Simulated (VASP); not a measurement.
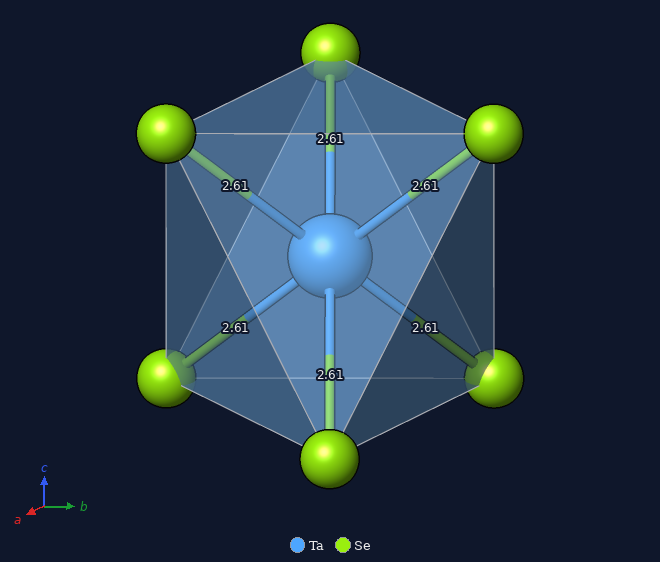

The TaSe6 unit about Ta in TaSe₂. Origin: coordinates from a relaxation with VASP Kohn-Sham DFT of a periodic cell, PBE, VASP PAW PBE potentials, recommended (VASP).

TaSe2, space group P-3m1 (No. 164), a = 3.494 Å, b = 3.494 Å, c = 6.862 Å, α = 90.00°, β = 90.00°, γ = 120.00°

| site | Wyckoff | x | y | z |
| --- | --- | --- | --- | --- |
| Ta | 1a | 0.0000 | 0.0000 | 0.0000 |
| Se | 2d | 0.3333 | 0.6667 | 0.2420 |

Give the distortion indices.

It is closest to the octahedron.

```tsv
measure	value
mean bond length	2.613 Å
bond-length distortion index (Baur)	0.000
effective coordination number (Hoppe)	6.00
shape measure against the octahedron	0.53
shape measure against the trigonal prism	15.09
centre off the ligands' centroid by	0.00 Å
polyhedral volume	23.41 Å³
quadratic elongation	1.011
bond-angle variance	40.2 deg²
```

The PBE cell relaxation behind this (3 atoms in its input) took 4.6 min of wall time on one MPI rank of Intel Xeon 6975P-C (Granite Rapids). Launch command: `mpirun -np 1 vasp_std > vasp.out`. The host was shared with other jobs.
